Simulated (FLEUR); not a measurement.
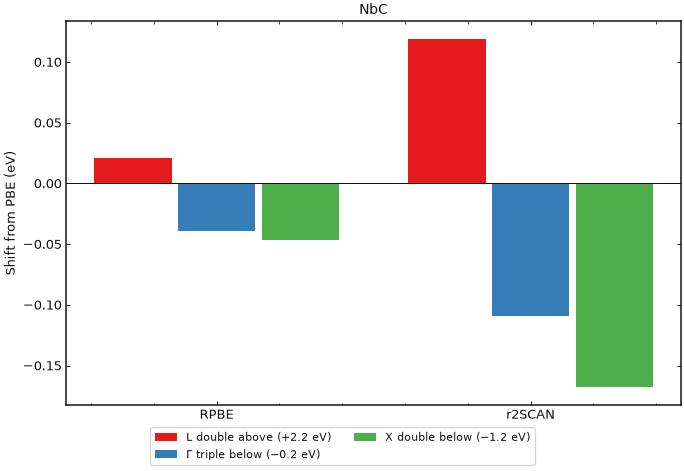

Levels near the Fermi level of rocksalt NbC, space group Fm-3m, 2 atoms in the primitive cell (cubic a = 4.469 Å), a metal, by three methods on one cell, as shifts from PBE. Each level is counted from the Fermi level of its run and named by k point, degeneracy (spin aside) and side; the legend gives its PBE energy.

**Which method departs most from PBE, and how?**

r2SCAN: it moves L double above by +0.12 eV, Γ triple below by −0.11 eV and X double below by −0.17 eV. At these levels the other method stays within 0.05 eV of PBE.

| method | L double above (eV) | Γ triple below (eV) | X double below (eV) |
| --- | --- | --- | --- |
| PBE | 2.20 | −0.16 | −1.24 |
| RPBE | 2.22 | −0.20 | −1.29 |
| r2SCAN | 2.32 | −0.27 | −1.41 |

Settings. PBE: all-electron, 10×10×10 k mesh, Fermi-Dirac smearing of 0.05 eV (FLEUR). RPBE: all-electron, 10×10×10 k mesh, Fermi-Dirac smearing of 0.05 eV (FLEUR). r2SCAN: all-electron, 10×10×10 k mesh, Fermi-Dirac smearing of 0.05 eV (FLEUR MaX-R8.1 (later development tree)). No run carries moments or holds spin-orbit coupling.

r2SCAN: the meta-GGA is that of a development version, with a GGA for the radial functions and cores and without core tails. The Fermi levels are those of this mesh and smearing.

Wall-clock times with 2 atoms in the input: RPBE band structure, 26 s on one thread of Arm Neoverse V2; r2SCAN band structure, 39 s on one thread of Arm Neoverse V1; PBE single point, 47 s on one thread of Arm Neoverse V1. Launch command of the longest: `inpgen -f crystal.txt -profile fastHighL; fleur_MPI`. Each time covers all that its run computed. The hosts were shared with other jobs, which can slow a run.
